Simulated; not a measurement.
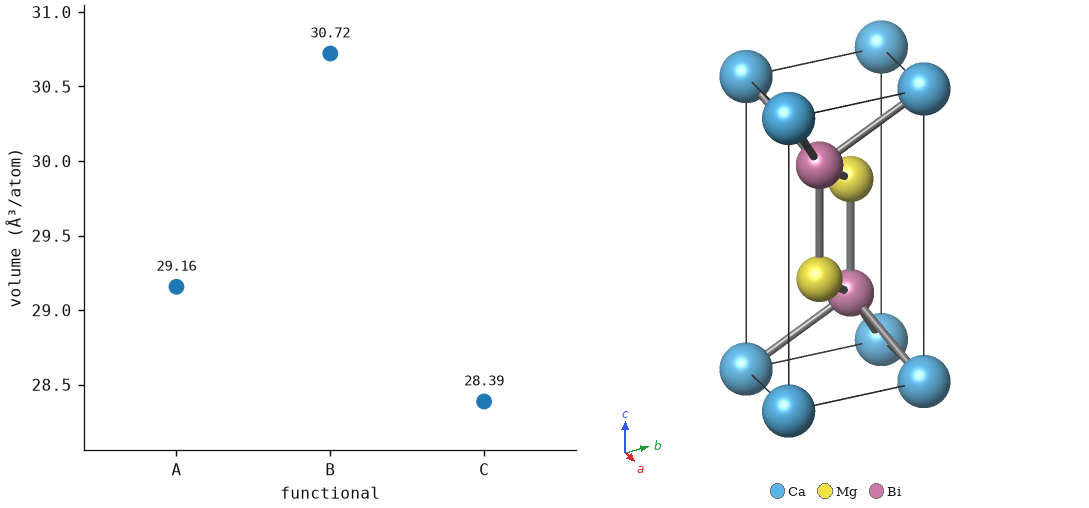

The plot gives the computed volume by functional for CaMg₂Bi₂, space group P-3m1 (No. 164). The labels are replaced by letters. In alphabetical order the cases are: LDA; PBE; PBE+D3(BJ). The conventional cell is drawn beside the plot.

Starting cell:
```
CELL_PARAMETERS angstrom
4.72360 0.00000 0.00000
-2.36180 4.09076 0.00000
0.00000 0.00000 7.65120
ATOMIC_POSITIONS crystal
Ca 0.00000 0.00000 0.00000
Mg 0.33333 0.66667 0.63010
Mg 0.66667 0.33333 0.36990
Bi 0.33333 0.66667 0.24130
Bi 0.66667 0.33333 0.75870
```

Method: volume and cell lengths of one structure relaxed by several density functionals; plane waves with PAW datasets, Γ-centred k mesh. All runs: no spin polarisation.

| setting | value |
| --- | --- |
| occupations | Gaussian |
| smearing width | 0.02 eV |

The space group named is that of the starting cell.

> Which letter stands for which functional?

A: PBE+D3(BJ) (29.2 Å³/atom); B: PBE (30.7 Å³/atom); C: LDA (28.4 Å³/atom).

Caveats: a crossing between the sampled k points may be missed; odd k mesh can miss points on the zone edge.

Wall time of the runs with 5 atoms in the input, where recorded: PBE+D3(BJ) cell relaxation, 83 s; LDA cell relaxation, 92 s; PBE cell relaxation, 95 s. They ran on one thread of Arm Neoverse V1. The times give a sense of scale, and aren't a controlled comparison. The hosts were shared, so the times are rough. The program was a development build.
